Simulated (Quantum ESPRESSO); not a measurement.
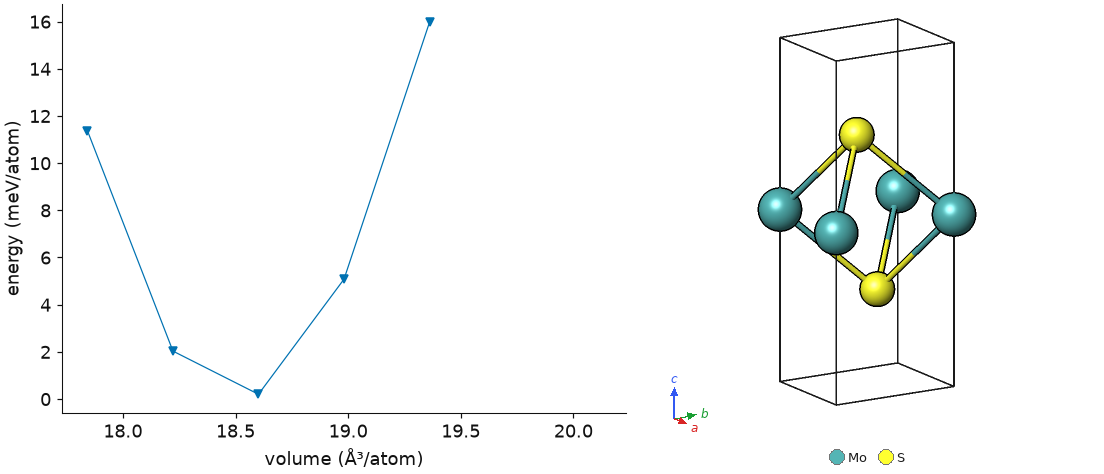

The plot gives the computed energy against volume for MoS₂, space group P-3m1 (No. 164). The conventional cell is drawn beside the plot.

Cell as given: a = 3.227 Å, b = 3.227 Å, c = 6.312 Å, α = 90.00°, β = 90.00°, γ = 120.00°; 3 atoms.

Method: plane-wave DFT, no spin polarisation; energies at scaled volumes of the given cell, shape and fractions fixed, counted from the fit's minimum, third-order Birch-Murnaghan fit (Quantum ESPRESSO 7.5). Level: PBEsol.

k mesh 9×9×4; occupations Fermi–Dirac; smearing width 0.05 eV; potentials PseudoDojo 0.4.1 SR PBEsol standard; wave cutoff 1088 eV; density cutoff 4354 eV.

The points at volume 19.74 Å³/atom and 20.12 Å³/atom are left out of the plot. What values does the calculation give there?

```
volume (Å³/atom)  energy (meV/atom)
           19.74              32.23
           20.12              53.29
```

Keep in mind: the atomic fractions, and in a volume scan the shape, are frozen while scaling, which makes layered, chain and framework solids too stiff.

Run time: the PBEsol equation of state behind this (3 atoms in its input) took 7.4 min (wall time) on one thread of Arm Neoverse V1. The command was `OMP_NUM_THREADS=1 pw.x -in pw.in > pw.out`. The host was shared with other jobs, which can slow a run.
